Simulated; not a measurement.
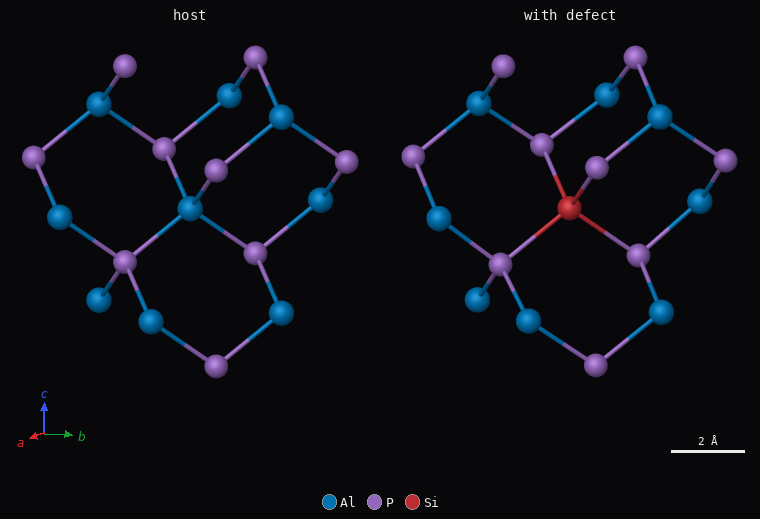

Left: perfect AlP. Right: the same region with one point defect, after relaxing the atoms in a supercell of 16 sites. Style: ball-and-stick. Shown: the atoms within 4.6 Å of one point, in a slice 4.2 Å thick across the line of sight, slightly off an axis.

Theory: DFT PBE, scalar-relativistic, plane waves, PAW. (plane-wave cutoff 420 eV; k-point mesh 1 × 1 × 1; occupations gaussian; smearing width 0.01 eV; no spin polarisation) The cell is small and the k-mesh coarse, so the numbers are rough. A uniform background neutralises the charged cell. The axes drawn are those of the host's conventional cell.

### What kind of defect was made?

An aluminium atom is replaced by silicon.

The charge state of the cell is −1.

### What does the relaxation do around it?

In the host the Al atom has 4 P at 2.38 Å; the Si atom ends with 4 P at 2.52 Å. Of the host's atoms, a phosphorus atom moves furthest from its site, by 0.14 Å.

Wall-clock times with 16 atoms in the input, where recorded: PBE single point, 0.61 s on 4 threads of Arm Neoverse V2; PBE relaxation, 5.8 s on 4 threads of Arm Neoverse V1. The times give a sense of scale, and aren't a controlled comparison. The machines were shared, so the times are rough. The program was a development build.
